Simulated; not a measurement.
Structure data:

```
CELL_PARAMETERS angstrom
6.36161 0.00000 0.00000
0.00000 3.48040 0.00000
-0.08574 0.00000 36.17589
ATOMIC_POSITIONS crystal
Te 0.07915 0.75000 0.44347
Te 0.92085 0.25000 0.55653
Te 0.57075 0.25000 0.45930
Te 0.42925 0.75000 0.54070
Mo 0.81865 0.75000 0.50253
Mo 0.18135 0.25000 0.49747
```

> Give a crystallographic description of this input.

Chemical formula Te₂Mo. Counting shared atoms by their share gives 4 Te, 2 Mo, or 6 atoms. Around each Te lie three Mo in a trigonal pyramidal arrangement at 2.69 to 2.84 Å. Mo is linked to six Te at 2.69 to 2.84 Å. Some metal-metal contacts may not be counted. The contacts within bonding distance build Te2Mo layers parallel to (001).

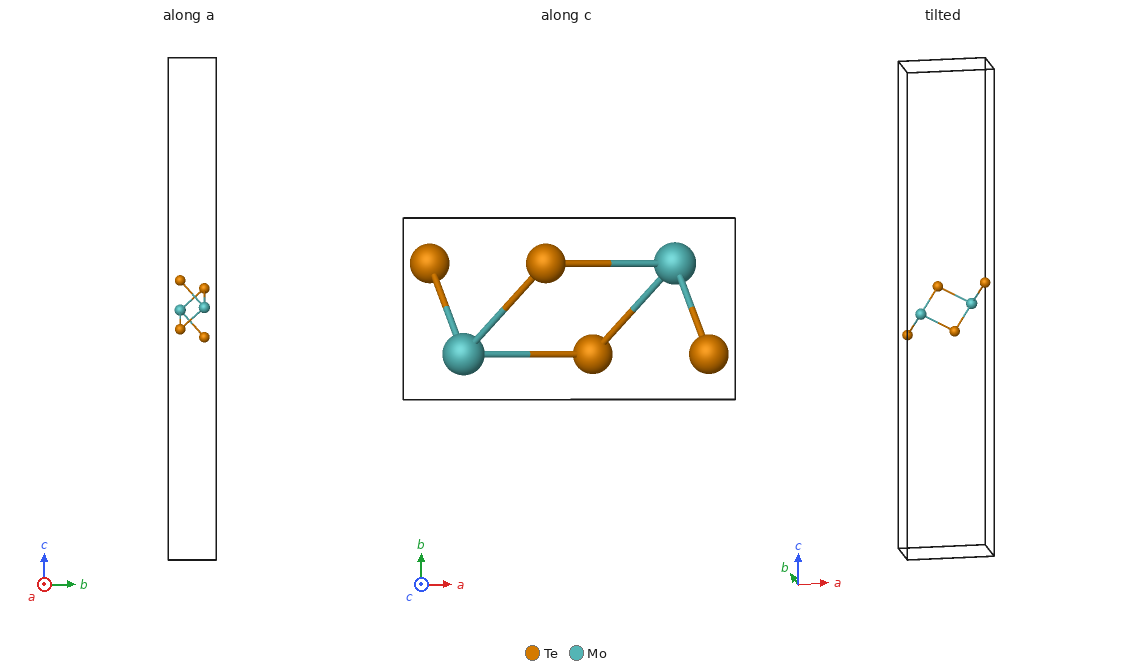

Crystal structure, ball-and-stick style, seen along the a axis, along the c axis and slightly off an axis. Atoms at the boundary of the simulation cell (the box) are drawn once for each face, edge or corner they touch.

The initial geometry was a structure listed in the Materials Project. Earlier steps of the study may have refined or changed the cell and positions. It went into a calculation with the program.

The r2SCAN single point behind this (6 atoms in its input) took 2 min of wall time on one thread of AMD EPYC 7R43 (Zen 3), with a peak memory of 2.2 GiB. Launch command: `dft run input.yaml --threads 1 --pin off --max-ram 2560MiB --backend cpu --events-out ev --progress --plain --runs-dir out`. The host was shared with other jobs. The program was a development build.
